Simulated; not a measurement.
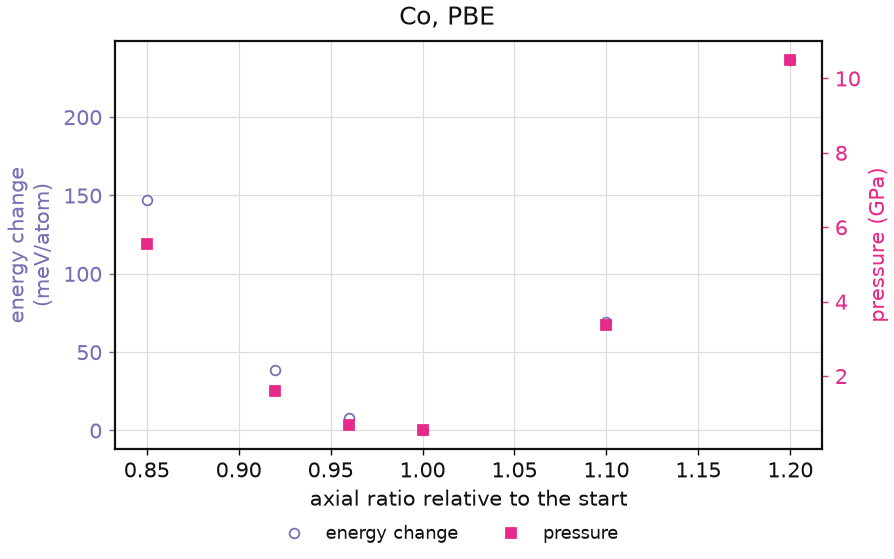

The picture above shows the energy change and pressure against relative axial ratio for Co, space group P-3m1 (No. 164).

Cell as given: a = 2.487 Å, b = 2.487 Å, c = 4.063 Å, α = 90.00°, β = 90.00°, γ = 120.00°; 2 atoms.

Calculation: deformation of a crystal at fixed volume, lengths along the axis scaled against those across it, fractional coordinates fixed, by plane-wave density functional theory with PAW datasets, free energies less that of the undisturbed cell, pressure positive in compression; scalar-relativistic. Level: PBE, collinear spin.

wave cutoff 420 eV; k mesh 24×24×14; occupations Gaussian; smearing width 0.15 eV; k shift (0, 0, 0) (mesh steps); start as given; path axial; axis direction (0, 0, 1) (Cartesian unit vector).

The numbers behind the figure:

| axial ratio relative to the start | energy change (meV/atom) | pressure (GPa) |
| --- | --- | --- |
| 0.85 | 147 | 5.559 |
| 0.92 | 38 | 1.604 |
| 0.96 | 8 | 0.670 |
| 1.00 | 0 | 0.536 |
| 1.10 | 69 | 3.377 |
| 1.20 | 237 | 10.498 |

Limits of the calculation: reference crystal is not relaxed; state may not be the lowest; the atomic fractions, and in a volume scan the shape, are frozen while scaling, which makes layered, chain and framework solids too stiff.

Time and hardware: 6 of the runs behind this (PBE single point; inputs of 2 atoms) needed 43 to 55 s of wall time each (median 49 s), on one thread of Intel Xeon Platinum 8488C (Sapphire Rapids). Launch command: `dft run input.yaml --threads 1 --pin off --max-ram 2560MiB --backend cpu --events-out ev --progress --plain --runs-dir out`. The hosts were shared with other jobs. The program was a development build.
